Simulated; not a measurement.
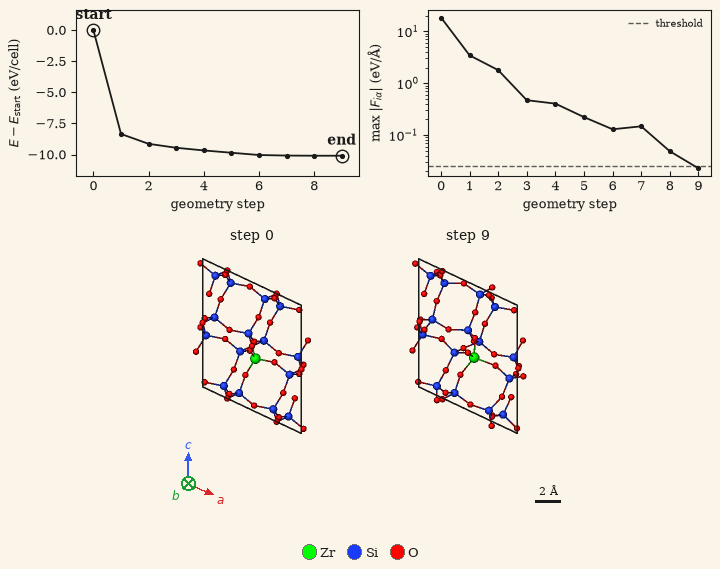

First and last geometry of a relaxation of a defect cell of composition ZrSi15O32, with the history of the run. The picture is a ball-and-stick view of the cell of the calculation (origin shifted), seen along the b axis.

Case: Zr on a Si site (h), charge +0, atoms relaxed at the host's cell.

Theory: DFT PBE, scalar-relativistic, plane waves, PAW. Settings: plane-wave cutoff 420 eV; k-point mesh 2 × 2 × 2; occupations gaussian; smearing width 0.01 eV; mesh shifted by (0.5, 0.5, 0.5); no spin polarisation; atoms relaxed in a fixed cell; force threshold 0.025 eV/Å; at most 45 steps.

### What do the curves and the structures tell?

It converged. The largest move is that of an O atom, 0.97 Å roughly along [2 0 3]. Largest moves by element: O 0.97 Å, Si 0.53 Å, Zr 0.37 Å. The cell doesn't change. Among the contacts that change: O–Zr 1.625 → 1.966 Å, O–Zr 1.611 → 1.947 Å, O–Zr 1.623 → 1.925 Å, O–Si 1.625 → 1.607 Å. Among the angles between lasting bonds that change: Zr–O–Si 180.0° → 142.1°, Si–O–Si 180.0° → 149.7°, Si–O–Si 180.0° → 156.0°. After 9 geometry steps the energy has fallen by 10.095 eV per cell of the calculation. Largest force component: 18 eV/Å at the start, 0.023 eV/Å at the end. Cost: 7.5 min on 4 threads of Arm Neoverse V1 (shared host), peak memory 3.1 GiB.
